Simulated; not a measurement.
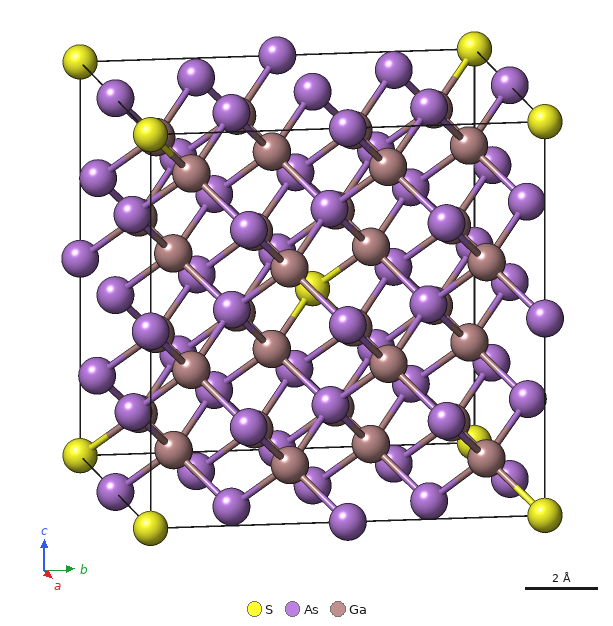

View slightly off an axis, drawn as a ball-and-stick model. The drawn cell (a repeat of the simulation cell) is outlined; an atom on or near a face, edge or corner is repeated at each equivalent position.

Unit-cell dimensions: a = 11.207 Å, b = 11.207 Å, c = 11.207 Å, α = 90.00°, β = 90.00°, γ = 90.00°.

The composition is Ga16As15S.

> What surrounds each As atom?

Four Ga in a tetrahedral arrangement at about 2.4 Å.

> What is S bonded to?

Each S has four Ga in a tetrahedral arrangement at about 2.4 Å.

> How do the bonded atoms link up through the crystal?

The bonds build a three-dimensional framework.

The structure comes from a structure listed in the Materials Project, repeated into a supercell with a point defect put in. The atoms were relaxed in a fixed cell with the program, DFT LDA, scalar-relativistic, plane waves, PAW.

Time and hardware: the LDA relaxation behind this (32 atoms in its input) needed 36 min of wall time on 4 threads of Arm Neoverse V1, with a peak memory of 5.6 GiB. The host was shared with other jobs. The program was a development build.
